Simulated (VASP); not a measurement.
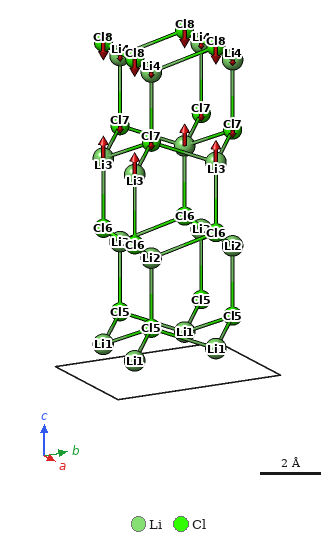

This is a relaxation of a slab of composition LiCl. The starting structure is drawn; red arrows show the displacements, at their true length.

The picture is a ball-and-stick view of the 2 × 2 repeat of the cell, outlined in the plane, without the vacuum, seen slightly off an axis.

The run lets the atoms move in a fixed cell. 4 atoms are held fixed.

Computed with VASP 6.6.1, Kohn-Sham DFT of a periodic cell, PBE with D3, VASP PAW PBE potentials, recommended.

Input file:
```
SYSTEM = LiCl
  PREC = Accurate
  ENCUT = 520
  EDIFF = 1E-7
  ISMEAR = 0
  SIGMA = 0.05
  LREAL = .False.
  LASPH = .True.
  NELM = 80
  ALGO = Normal
  ISIF = 2
  LWAVE = .False.
  LCHARG = .False.
  LDIPOL = .True.
  IDIPOL = 3
  DIPOL = 0.5 0.5 0.500
  GGA = PE
  IVDW = 11
  IBRION = 2
  NSW = 40
  EDIFFG = -0.02
```

Command:
```bash
cat potpaw_PBE.64/Li_sv/POTCAR potpaw_PBE.64/Cl/POTCAR > POTCAR
mpirun -np 1 vasp_std > vasp.out
```

Describe the change and its energy.

The energy falls by 0.246 eV per cell of the calculation in 27 geometry steps. Largest force component: 0.61 eV/Å at the start, 1.2 eV/Å at the end. The largest move is that of Li3, 0.78 Å along the normal (+c). Largest moves by element: Li 0.78 Å, Cl 0.63 Å. The cell doesn't change. Some distances before and after: Li3–Cl8 3.960 → 2.548 Å, Li3–Cl6 2.397 → 3.177 Å, Li3–Cl7 2.397 → 2.284 Å, Li4–Cl8 2.397 → 2.296 Å. New near contacts form: Li3–Cl8 (3.96 → 2.55 Å). Bond angles that change, for instance: Li3–Cl7–Li4 109.0° → 82.8°, Cl7–Li4–Cl8 109.0° → 99.3°, Cl7–Li3–Cl7 109.9° → 118.5°.

Cost: the PBE+D3 relaxation behind this (8 atoms in its input) took 56 min (wall time) on one MPI rank of Intel Xeon Platinum 8559C (Emerald Rapids). The host was shared, so the time is rough.
